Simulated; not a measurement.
## Single-point calculation of Zr15ReO32 (part 1 of 3)

System: Zr15ReO32 (defect cell, 48 atoms in the cell).
Method: DFT PBE, scalar-relativistic, plane waves, PAW, spin-polarised.

The structure derives from an entry of the Crystallography Open Database.

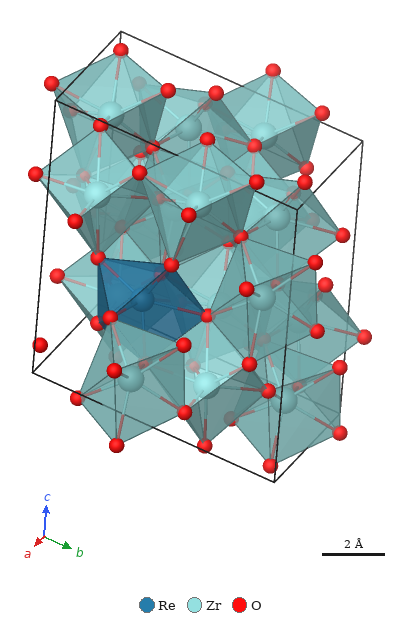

**Figure 1.** The structure (polyhedral view of the cell of the calculation, seen slightly off an axis; polyhedra are completed across the faces of the cell). An atom can appear more than once, as a periodic image.

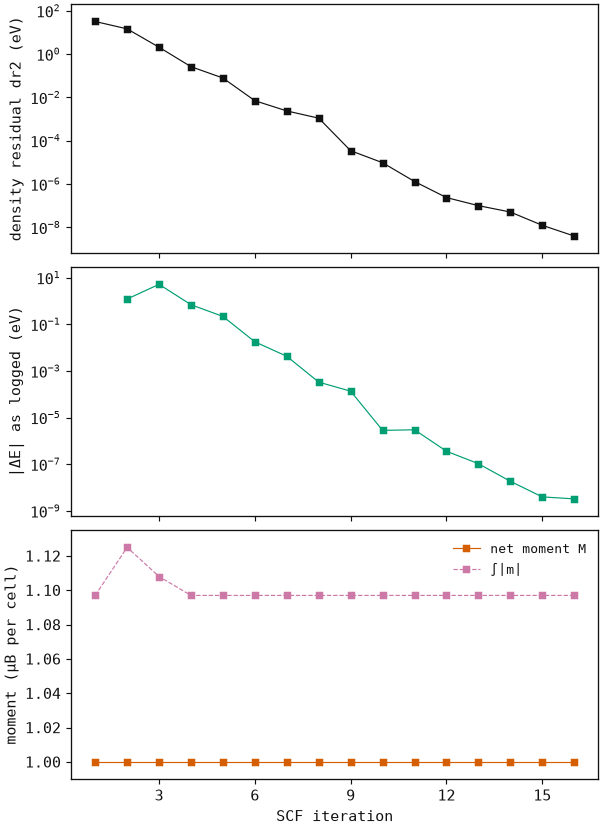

**Figure 2.** Convergence of the self-consistent field: density residual dr2, size of the energy change and magnetic moment against the SCF iteration. The residual falls at every step. The net moment stays at 1.0 μB per cell.

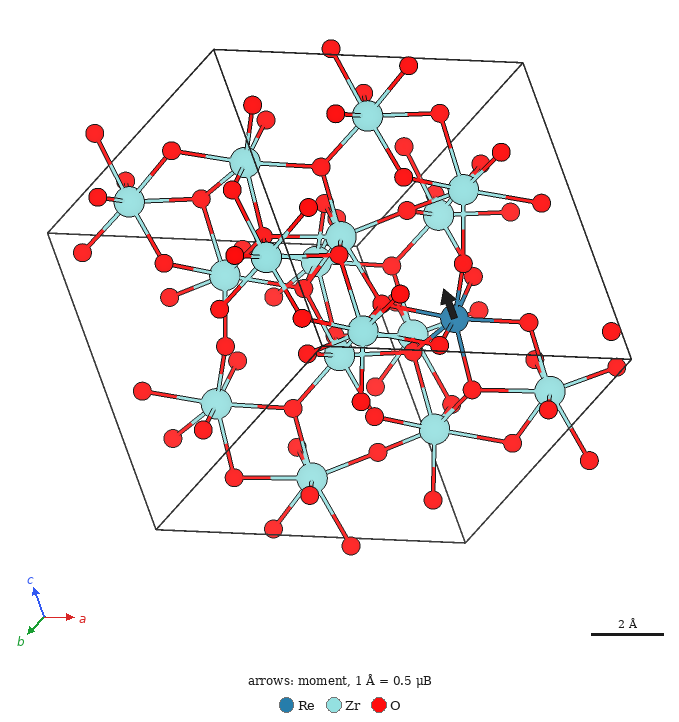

**Figure 3.** Magnetic moments of the sites as black arrows (ball-and-stick view of the cell of the calculation, seen at an oblique angle; bonded neighbours outside the cell are drawn too); small moments hardly show. The run is collinear, so the axis drawn is arbitrary. Site moments: Re1 (0.46 μB). They are counted near the atoms and needn't add up to the moment of the cell. Atoms are counted from 1 in the order of the input.

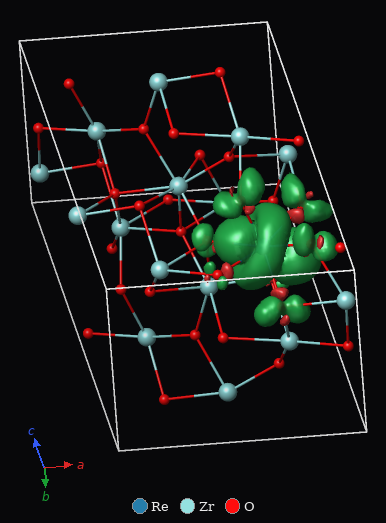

**Figure 4.** Isosurfaces of the spin density at +0.008 (green) and −0.008 e/Å³ (red), seen at an oblique angle. Sticks mark near contacts. The outline is the calculation cell. The largest spin moments sit on Re: +0.5 μB in one cell of 48 atoms: a single local moment. The cell of the calculation (48 atoms) carries 1.0 μB net. The plotted fields are those of the smooth pseudo-waves, so they aren't physical inside the PAW spheres.

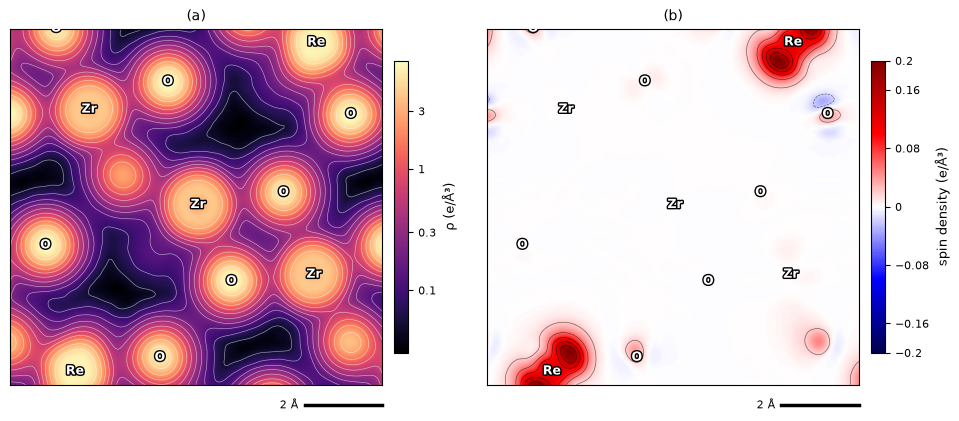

**Figure 5.** (a) valence electron density; (b) spin density on the (100) plane of the calculation cell. Atoms in the plane: Re, Zr and O. Re–O (2.06 Å): ρ at the midpoint is about 0.77 e/Å³. Zr–O (2.14 Å): ρ at the midpoint is about 0.62 e/Å³. Zr–O (2.16 Å): ρ at the midpoint is about 0.59 e/Å³. Away from the nuclei the density in this plane falls to 0.03 e/Å³ at its lowest. The largest spin moments sit on Re: +0.5 μB in one cell of 48 atoms: a single local moment. The cell of the calculation (48 atoms) carries 1.0 μB net.

The input that produced these results follows, with the program's output.

Input file:
```yaml
crystal:
  lattice:
    - [-5.26, 5.068, 5.077]
    - [5.26, -5.068, 5.077]
    - [5.26, 5.068, -5.077]
  atoms:
    - { symbol: Re, position: [0.7360286869, 0.3500118165, 0.3424401059], spin: 0.46 }
    - { symbol: Zr, position: [0.2429786634, 0.8609658962, 0.3492386437] }
    - { symbol: Zr, position: [0.242705239, 0.3591142949, 0.8521217198] }
    - { symbol: Zr, position: [0.7423867934, 0.8605524682, 0.8514225615] }
    - { symbol: Zr, position: [0.262857379, 0.1446080965, 0.1517005614] }
    - { symbol: Zr, position: [0.7601529403, 0.640815672, 0.150265025] }
    - { symbol: Zr, position: [0.7603674111, 0.1416475521, 0.6487157918] }
    - { symbol: Zr, position: [0.2523895074, 0.6357808234, 0.643268892] }
    - { symbol: Zr, position: [0.0090056633, 0.1117315003, 0.3687158136] }
    - { symbol: Zr, position: [0.5134877094, 0.6104902788, 0.3692768424] }
    - { symbol: Zr, position: [0.5090906062, 0.1086120444, 0.8660168978] }
    - { symbol: Zr, position: [0.0045523036, 0.6066929553, 0.8621798534] }
    - { symbol: Zr, position: [0.9943238329, 0.3925095068, 0.1343091225] }
    - { symbol: Zr, position: [0.4906208964, 0.8903939201, 0.1280165948] }
    - { symbol: Zr, position: [0.4940806372, 0.3924995524, 0.6335577851] }
    - { symbol: Zr, position: [0.9922721614, 0.8887461258, 0.6314742535] }
    - { symbol: O, position: [0.9158811909, 0.2718609627, 0.2888811199], spin: 0.2 }
    - { symbol: O, position: [0.419713892, 0.7701022994, 0.2853443854] }
    - { symbol: O, position: [0.412881485, 0.2624235757, 0.7846275242] }
    - { symbol: O, position: [0.9088139384, 0.7619533209, 0.7824795656] }
    - { symbol: O, position: [0.2346155994, 0.3814267991, 0.2202780464] }
    - { symbol: O, position: [0.7299889925, 0.8801948077, 0.219314727] }
    - { symbol: O, position: [0.7298388467, 0.3758029996, 0.7224833382] }
    - { symbol: O, position: [0.2316137906, 0.8798453498, 0.7191990527] }
    - { symbol: O, position: [0.9799209345, 0.0163744912, 0.1029314644] }
    - { symbol: O, position: [0.4812331942, 0.5141027589, 0.1019321068] }
    - { symbol: O, position: [0.4816371273, 0.0142238341, 0.5995997737] }
    - { symbol: O, position: [0.9715814378, 0.5106952653, 0.5941651607], spin: 0.2 }
    - { symbol: O, position: [0.6736235884, 0.14472734, 0.397629368], spin: 0.2 }
    - { symbol: O, position: [0.1676369471, 0.6335548066, 0.3988336018] }
    - { symbol: O, position: [0.1588478059, 0.1274058094, 0.8984375359] }
    - { symbol: O, position: [0.6620261259, 0.6299803276, 0.9004659852] }
    - { symbol: O, position: [0.7326557278, 0.3818029229, 0.1216105558], spin: 0.2 }
    - { symbol: O, position: [0.2298910688, 0.8835450886, 0.1135277528] }
    - { symbol: O, position: [0.2322900105, 0.3831824927, 0.6172557635] }
    - { symbol: O, position: [0.7308567137, 0.8822531474, 0.6132063546] }
    - { symbol: O, position: [0.5272005249, 0.3666820738, 0.3924055928], spin: 0.2 }
    - { symbol: O, position: [0.018854367, 0.8658636716, 0.3849890025] }
    - { symbol: O, position: [0.01878337, 0.3638120799, 0.8847172072] }
    - { symbol: O, position: [0.5169256685, 0.8641637751, 0.8842726767] }
    - { symbol: O, position: [0.2684856435, 0.1350027597, 0.403131232] }
    - { symbol: O, position: [0.770679755, 0.6252944391, 0.4016088554] }
    - { symbol: O, position: [0.7687394752, 0.1335004791, 0.9018974758] }
    - { symbol: O, position: [0.264628563, 0.6324976058, 0.8999204373] }
    - { symbol: O, position: [0.4784798797, 0.1199037407, 0.0981478197] }
    - { symbol: O, position: [0.9789560272, 0.6136908526, 0.0961308339] }
    - { symbol: O, position: [0.979943419, 0.1143315523, 0.5964205964] }
    - { symbol: O, position: [0.4800443637, 0.6147514687, 0.5962021776] }
magnetization:
  spin_polarized: true
basis:
  ecutwfc: 420
  fft_grid_basis: typed
kpoints:
  mp_grid: { grid: [2, 2, 2] }
hamiltonian:
  xc: pbe
  pseudopotentials: { kind: paw }
scf:
  occupations: { method: gaussian, width: 0.05 }
output:
  forces: true
  stress: false
  eigenvalues: true
  bader: true
  write_density: true
  volumetric_format: npy
  populations: true
```

Run as:
```bash
dft run input.yaml --threads 4 --pin off --max-ram 10240MiB --backend cpu --events-out ev --progress --plain --runs-dir out
```

The program's output:
```
Engine: dft, aarch64-unknown-linux-gnu
Pseudopotentials: kind: paw
Pseudopotential: Re, paw, valence charge 15, recommended cutoff 420 eV (normal), Re.paw
Pseudopotential: Zr, paw, valence charge 12, recommended cutoff 420 eV (normal), Zr.paw
Pseudopotential: O, paw, valence charge 6, recommended cutoff 420 eV (normal), O.paw
Functional definition: PBE
  parameter kappa = 0.804
  parameter beta = 0.06672455060314922
  exchange = pbe_x(kappa = kappa, mu = beta*pi^2/3)
  correlation = pbe_c(beta = beta)
Crystal: 48 atoms, lattice volume = 541.364 Å³
Basis set: ecut = 420 eV, 10541 PW (Γ), exchange–correlation on 120×120×120 points (8 copies of the dense FFT grid, shifted against one another)
Bands: 243, of which v1, the nominal top of the filled ones, is band 194 counted from 1 (193 counted from 0)
Symmetry: 1 space group operations
Space group: P1 (ITA 1), of the structure as read, at distance tolerance 8.2e-5 Å
Magnetic group: BNS 1.1 (UNI 1), of the structure as read, at distance tolerance 8.2e-5 Å
k-points: 8
Non-local potential: Re, projectors of the file, l = 0: 3, l = 1: 2, l = 2: 2, l = 3: 1
Non-local potential: Zr, projectors of the file, l = 0: 3, l = 1: 2, l = 2: 2, l = 3: 2
Non-local potential: O, projectors of the file, l = 0: 2, l = 1: 2, l = 2: 1
PAW form: soft (Blöchl's): semilocal exchange-correlation on the pseudo side does not see the compensation charge
PAW one-centre angular grid: Re, 590 points (default); XC on 64 Gauss nodes
PAW one-centre angular grid: Zr, 590 points (default); XC on 64 Gauss nodes
PAW one-centre angular grid: O, 110 points (default); XC on 64 Gauss nodes
Initial density: superposition of atomic densities (chi_scale 0.1, normalization cell, long waves kept (reshape's long-wave potential 0.09 eV rms))
Starting moments: Σ|m| = 1.46 μB on 6 of 48 sites
Initial wavefunctions: pseudopotential atomic-orbital guess
Functional: x = pbe(κ = 0.804, μ = 0.2195149727645171), c = pbe(β = 0.06672455060314922)
```

The run behind this (48 atoms in its input) took 3.3 min (wall time) on 4 threads of Arm Neoverse V2, with a peak memory of 3.6 GiB. The host was shared, so the time is rough. The program was a development build.
